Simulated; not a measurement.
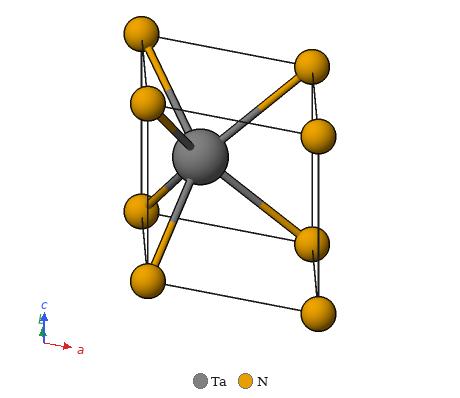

TaN, space group P-6m2 (No. 187), a = 2.929 Å, b = 2.929 Å, c = 2.881 Å, α = 90.00°, β = 90.00°, γ = 120.00°

```tsv
site	Wyckoff	x	y	z
Ta	1d	0.3333	0.6667	0.5000
N	1a	0.0000	0.0000	0.0000
```

Source: coordinates from a relaxation with DFT PBE+D3(BJ), scalar-relativistic, plane waves, PAW.

### How is the cell volume shared among the sites in a plain Voronoi partition?

| site | faces above 1 % of the sphere | volume (Å³) | solid angle by neighbour (%) |
| --- | --- | --- | --- |
| Ta | 14 | 10.70 | N 82 Ta 18 |
| N | 14 | 10.70 | Ta 82 N 18 |

Weighted by multiplicity the volumes add up to the cell volume, 21.4 Å³.

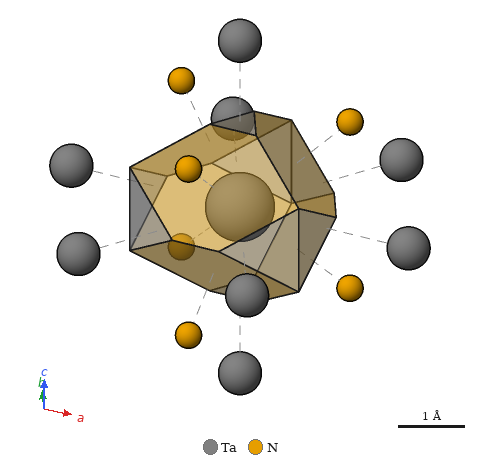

The computed Voronoi cell of Ta, with the neighbours that bound it.

Cost: the PBE+D3(BJ) cell relaxation behind this (2 atoms in its input) took 54 s of wall time on one thread of Arm Neoverse V2. The host was shared, and the program was a development build.
